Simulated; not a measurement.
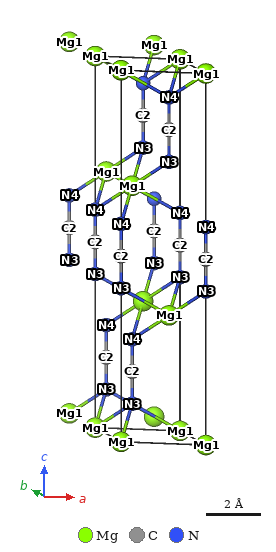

The starting point is a symmetric starting cell of MgCN2. Style: ball-and-stick. Shown: the conventional cell (3 times the calculation's cell), repeated 1 × 2 × 1 with one cell outlined, slightly off an axis. Lengths and directions refer to the drawn axes.

The calculation used DFT r2SCAN, scalar-relativistic, plane waves, PAW. Settings: plane-wave cutoff 500 eV; k-point mesh 9 × 9 × 9; occupations gaussian; smearing width 0.02 eV; no spin polarisation.

Change: All lengths are scaled by +2.4 % (volume +7.3 %), the atoms keeping their fractional coordinates. No relaxation follows. The starting cell wasn't computed here and needn't be at equilibrium, so pressure and forces aren't due to the change alone.

> What does the calculation give for the changed structure?

The pressure is −11.3 GPa (not all of it need come from the change, since the unchanged cell can be under pressure at this level too). The principal stresses (compression positive) are −25.4 GPa along c and −4.2 GPa across it. The largest forces, 2 eV/Å, act on N3 and N4; on N3 it points along +c. Near-neighbour distances before and after: Mg–N 2.197 → 2.249 Å, C–N 1.225 → 1.254 Å. The space group stays R-3m (No. 166).

The changed structure in the same view:

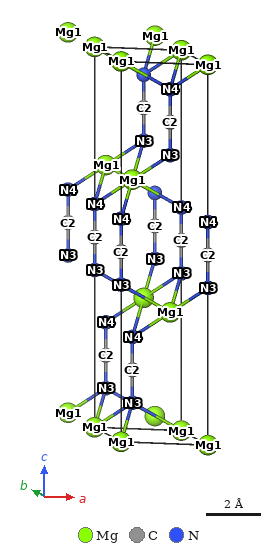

Run time: the r2SCAN single point behind this (4 atoms in its input) took 18 s (wall time) on one thread (processor not recorded). The program was a development build.
